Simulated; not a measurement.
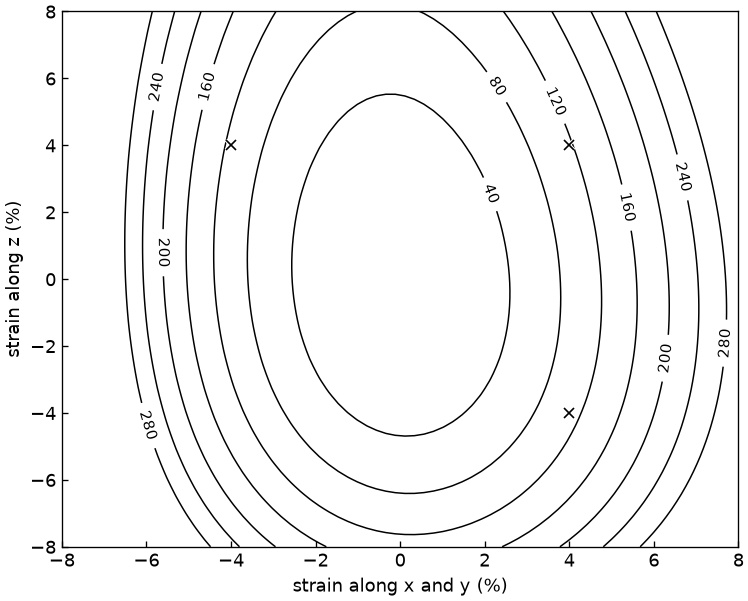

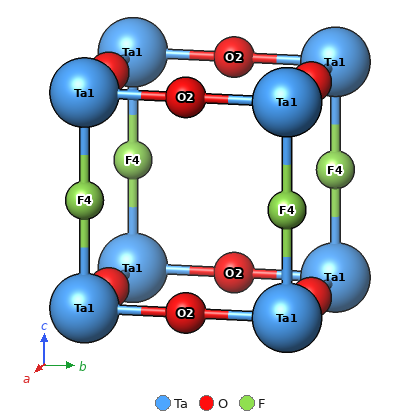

Energy landscape of TaO₂F (P4/mmm, No. 123; 4 atoms in the cell). 
- The cell is strained homogeneously, by one strain along x and y and another along z, with fractional coordinates fixed (x along [1 0 0], z along [0 0 1] of the conventional cell).
- The first coordinate is: strain along x and y; the second: strain along z.
- The scan uses a 5 × 5 grid. At 3 points there is no value.
- Points are written as (first, second).
- Energies are in meV/atom, from the lowest grid point.
- The reference cell is the one listed in the database, not relaxed at this level.
- Method: DFT PBE, scalar-relativistic, plane waves, PAW. Settings: cutoff 420 eV, k-mesh 8×8×8, gaussian smearing 0.05 eV, no spin polarisation.

Drawn: contour lines labelled in meV/atom (none above 280), crosses at grid points without a value. Between grid points the surface is interpolated. The second picture is the structure at the lowest point

### What does the map say about the system?

The lowest grid point is at (0 %, 0 %). It is the only kind of minimum in the scanned range. The highest grid point, (−8 %, −8 %), lies 647 meV/atom above the lowest. Round the minimum the two coordinates are weakly coupled (coupling 0.08 in units of the two stiffnesses). The gap on the k-mesh is 1.6 eV at the lowest point and runs from 0.9 to 2.2 eV over the map.

Grid values (meV/atom):

```tsv
strain along z ↓, strain along x and y →	−8	−4	0	4	8
8	523	162	77	177	398
4	481	–	22	–	333
0	474	99	0	88	299
−4	520	135	28	–	315
−8	647	251	134	208	407
```
